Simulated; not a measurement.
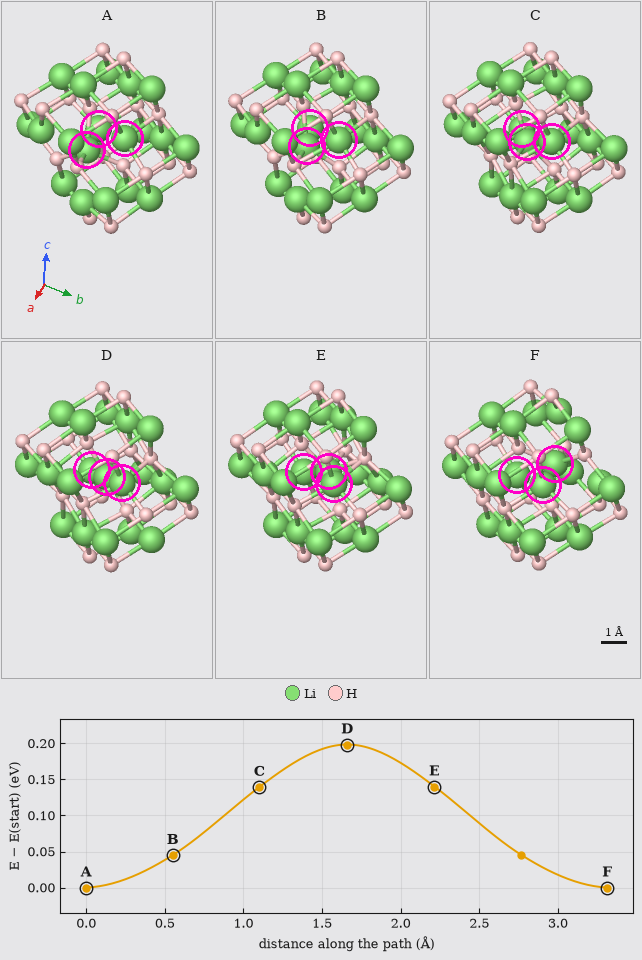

A search for the minimum-energy path of a defect cell of composition Li$_{17}$H$_{16}$ (33 atoms in the cell) by the nudged elastic band. Images are numbered from 0 (start) to 6 (end). Frames A to F are images 0, 1, 2, 3, 4, 6. Style: ball-and-stick. Shown: the atoms within 4.0 Å of the middle of the path, from a free direction. The atoms that move most are ringed. Bonds to atoms that aren't drawn are left out.

Level of theory: DFT PBE, scalar-relativistic, plane waves, PAW. Settings: plane-wave cutoff 420 eV; k-point mesh 2 × 2 × 2; Gaussian smearing 0.02 eV; 5 movable images; climbing image.

Q: Read off the barrier and say what moves.

A: A Li atom travels furthest, 2.00 Å from end to end, along [0 1 1], on a straight line. At the highest image its nearest neighbour (H) is 1.68 Å away, against 1.72 Å at the start, and the surrounding atoms stand up to 0.33 Å off the mean of their end positions. The barrier is about 0.198 eV in both directions, with image 3 at the top; the ends have the same energy. The band converged in 6 iterations. The largest component of the band force went from 1.4 to 0.042 eV/Å. The climbing image converged on the top of the path. Its curvatures weren't checked.

Limits of the set-up: the k-point mesh may be coarse for a cell with partly filled bands; the periodic images lie only 6.9 Å apart, so the values are limited by the cell's size.

Cost: 33 s on 4 threads of Intel(R) Xeon(R) Platinum 8488C (Sapphire Rapids), with other jobs on the host, peak memory 0.88 GiB.
